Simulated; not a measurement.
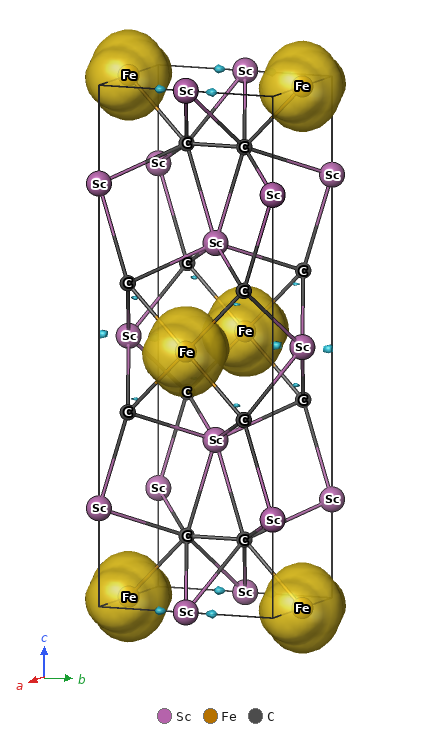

Figure. Sc3FeC4. Isosurfaces of the spin density (up minus down) at +0.015 (yellow) and −0.015 e/Å³ (cyan), seen slightly off an axis. Sticks mark near contacts.

Space group Immm; started from the database_71 prototype, which need not be the ambient phase; spin-polarised.

Method: DFT PBE, scalar-relativistic, plane waves, PAW.

The density is the valence pseudo-density of a PAW calculation; it isn't the true density close to the nuclei.

```
Sc Fe C
1.0
     3.39182    0.00000    0.00000
     0.00000    4.34652    0.00000
     0.00000    0.00000   12.09072
Sc Fe C
6 2 8
Direct
  0.00000 0.50000 0.00000
  0.50000 0.00000 0.50000
  0.50000 0.50000 0.31126
  0.00000 0.00000 0.81126
  0.00000 0.00000 0.18874
  0.50000 0.50000 0.68874
  0.50000 0.00000 0.00000
  0.00000 0.50000 0.50000
  0.50000 0.33391 0.12377
  0.00000 0.83391 0.62377
  0.50000 0.66609 0.12377
  0.00000 0.16609 0.62377
  0.00000 0.16609 0.37623
  0.50000 0.66609 0.87623
  0.00000 0.83391 0.37623
  0.50000 0.33391 0.87623
```

Q: Describe the spin distribution.

A: The largest spin moments sit on Fe: +0.7 μB (×2) in one cell of 16 atoms: parallel main moments, as the calculation's own cell holds one site of this kind. The cell of the calculation (8 atoms) carries 0.6 μB of net spin moment.

Cost: the PBE cell relaxation behind this (8 atoms in its input) took 33 min of wall time on one thread of Arm Neoverse V2, with a peak memory of 2.1 GiB. Launch command: `dft run input.yaml --threads 1 --pin off --max-ram 2560MiB --backend cpu --events-out ev --progress --plain --runs-dir out`. The host was shared, so the time is rough. The program was a development build.
